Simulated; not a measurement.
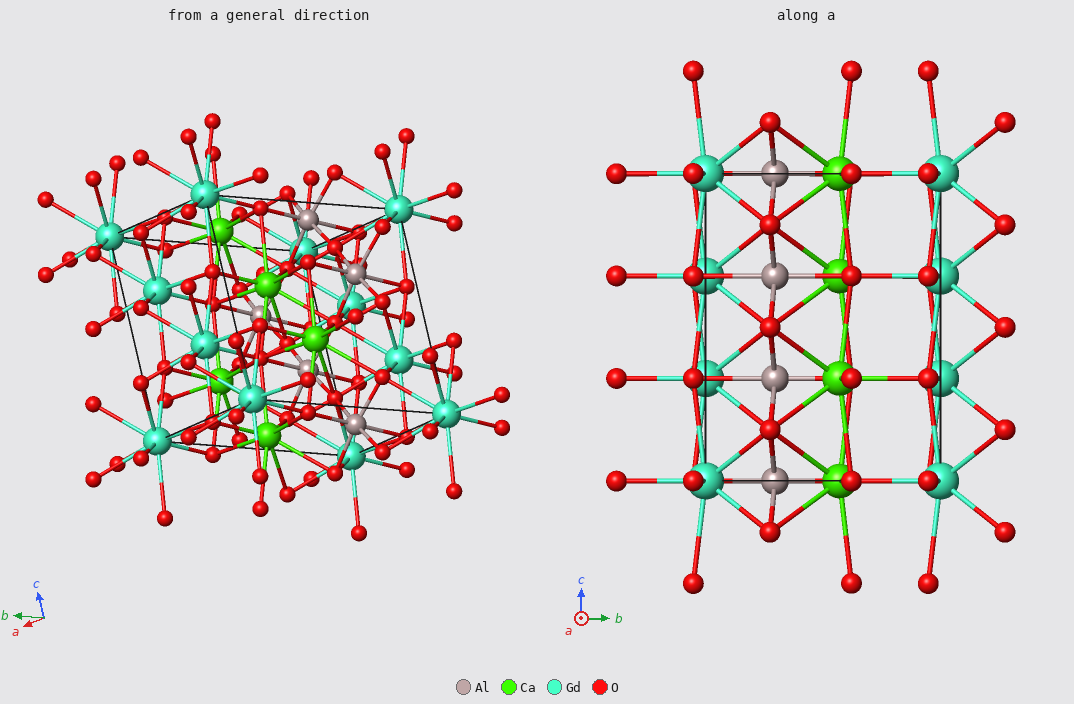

An orthographic ball-and-stick view of the structure, from a general direction and along the a axis. One unit cell is framed, with atoms on its boundary repeated. Some atoms of the next cells are drawn as well.

The box has a = 5.220 Å, b = 6.530 Å, c = 8.254 Å, α = 82.74°, β = 71.57°, γ = 66.44°.

The composition is CaGdAlO$_{4}$.

### How many neighbours does Al have, and of what kind?

Each Al has six O in a distorted octahedral arrangement at about 1.8 to 2.1 Å.

### Which atoms are bonded to Gd?

Nine O at about 2.3 to 2.6 Å.

### Describe the bonded network.

The bonds build a three-dimensional framework.

The structure comes from a structure listed in the Materials Project. The atoms were relaxed in a fixed cell with DFT PBE, scalar-relativistic, plane waves, PAW.

Timing: the PBE relaxation behind this (21 atoms in its input) took 25 s of wall time on 8 threads of Arm Neoverse V2, with a peak memory of 1.3 GiB. The host was shared, so the time is rough. The program was a development build.
